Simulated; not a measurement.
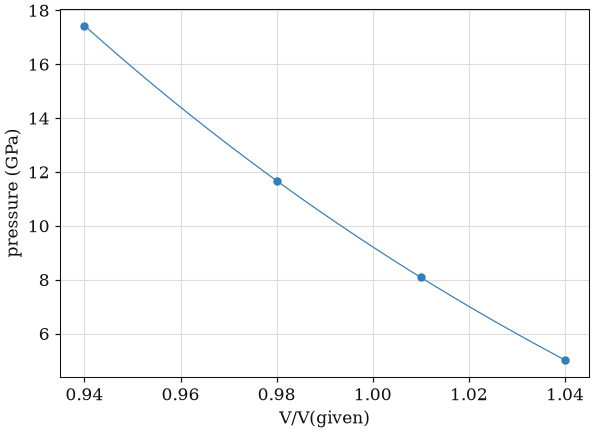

Pressure against V/V(given) for SnS₂, space group P-3m1 (No. 164).

V(given) is 20.53 Å³/atom.

The pressure falls from 17.4 GPa at V/V(given) 0.94 to 5.0 GPa at 1.04.

How it was computed, with an electronic-structure code: periodic Kohn-Sham DFT of a crystal at fixed atoms, scaled to the stated factor times the given cell; pressure positive in compression. Level: PBE.

- method: frozen-core PAW
- relativity: scalar
- k mesh: 10×10×6
- occupations: Fermi–Dirac
- smearing width: 0.01 eV
- wave cutoff: 420 eV
- PAW set: soft_2

Cell as given: a = 3.598 Å, b = 3.598 Å, c = 5.494 Å, α = 90.00°, β = 90.00°, γ = 120.00°; 3 atoms.

Keep in mind: field gradient without spin-orbit coupling on heavy atoms; the volumes run don't bracket the minimum of the energy, so any equilibrium value is extrapolated; the atomic fractions, and in a volume scan the shape, are frozen while scaling, which makes layered, chain and framework solids too stiff.

Timing: 4 timed runs behind this (inputs of 3 atoms) took 2.8 to 3.6 s of wall time each, on one thread of Intel Xeon 6975P-C (Granite Rapids). The hosts were shared with other jobs. The program was a development build.
